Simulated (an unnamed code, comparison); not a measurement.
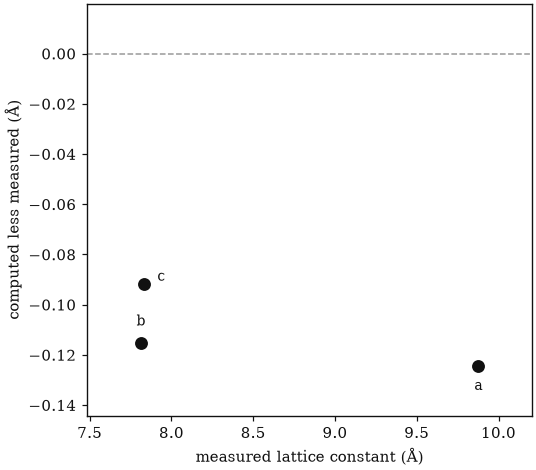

The picture above shows the comparison of calculated and measured values of the lattice constant for FeSi₂ (beta, orthorhombic), space group Cmce (No. 64). The deviations are plotted against the measured values.

Computed with the unnamed code: density functional and related methods for the ideal system with static nuclei, beside a published experiment.

| setting | value |
| --- | --- |
| method | PBE+D3(BJ) |
| wave cutoff | 420 eV |
| k mesh | 6x6x4 |

The measurement: powder XRD, Rietveld refinement; powder.

### How well does the calculation follow the measurement?

The mean deviation, computed less measured, is −0.110 Å and the mean absolute deviation 0.110 Å; every computed value is too low.

The computed values:

| value | computed lattice constant (Å) | measured |
| --- | --- | --- |
| a | 9.752 | 9.877 |
| b | 7.699 | 7.814 |
| c | 7.738 | 7.830 |

Timing: 6 of the runs behind this (unnamed code; inputs of 24 atoms) took 26 s to 3.5 min of wall time each (median 40 s), on 8 threads of AMD EPYC (Zen 3) or Intel Xeon 6975P-C (Granite Rapids). The hosts were shared, and the unnamed code was a development build.
